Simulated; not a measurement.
```xyz
14
Lattice="7.2700 0.0000 0.0000 -3.6350 6.2960 0.0000 0.0000 0.0000 20.9214" Properties=species:S:1:pos:R:3 pbc="T T T"
S     1.8175    1.0494    7.9999
S     0.0000    4.1974    7.9999
S     5.4525    1.0494    7.9999
S     3.6350    4.1974    7.9999
Zr    7.2629    0.0038    9.4605
Zr    5.4521    3.1401    9.4598
Zr    3.6398    0.0030    9.4584
Zr    1.8174    3.1493    9.4764
S    -0.0037    2.0974   10.9275
S    -1.8244    5.2436   10.9348
S     3.6375    2.0948   10.9250
S     1.8165    5.2502   10.9226
F    -0.2313    5.9137   13.6447
H    -0.8583    5.6321   13.0020
```

Level of theory: DFT PBE+D3(BJ), scalar-relativistic, plane waves, PAW.

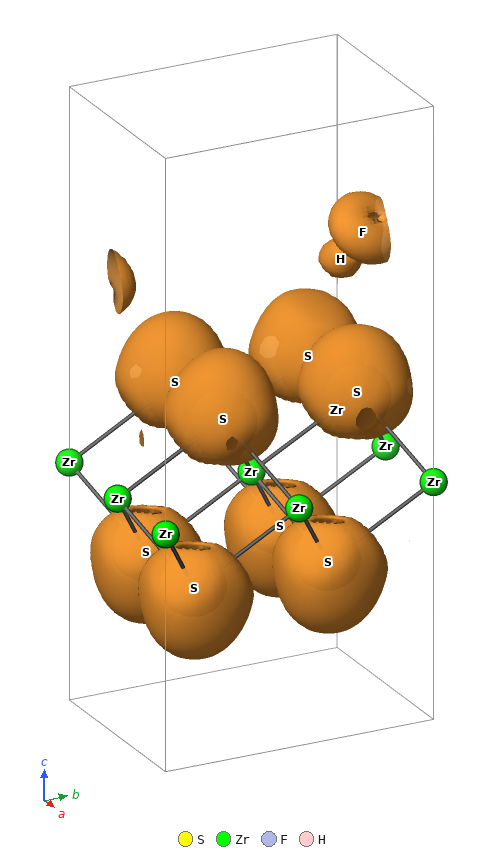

Zr4HS8F (slab). Isosurface of the electron localisation function at 0.8 (orange), seen slightly off an axis. Only the valence region is drawn (cores and ρ < 0.01 e/Å³ removed). Sticks mark near contacts.

Core electrons are frozen (PAW), and the valence fields are smoothed inside the atomic spheres.

> What do the ELF domains correspond to?

The surface consists of one region around a hydrogen nucleus, one region wrapped around F (its valence shell) and eight regions wrapped around S (the valence shell of each), counted in one cell of 14 atoms. Counts are for one cell; the picture repeats the cell along the surface. Profiles from the grid: F–H (0.94 Å): the ELF climbs to about 0.95 towards the hydrogen, as it does in any bond to H: a covalent bond by its length. Zr–S (2.55 Å): the ELF peaks at about 0.85 in the valence shell of S, 0.8 Å from its nucleus, and is about 0.40 at the midpoint.

> Does the calculation make it a metal, or give it a gap?

It is gapped, with a Kohn–Sham gap of 1.0 eV on the k-point mesh (the band edges may lie off the mesh, which would make the gap smaller).

Timing: the PBE+D3(BJ) relaxation behind this (14 atoms in its input) took 7.2 min on 2 threads of Arm Neoverse V2, with a peak memory of 1.2 GiB. The command was `dft run input.yaml --threads 2 --pin off --max-ram 6144MiB --backend cpu --events-out ev --progress --plain --runs-dir out`. The host was shared, and the program was a development build.
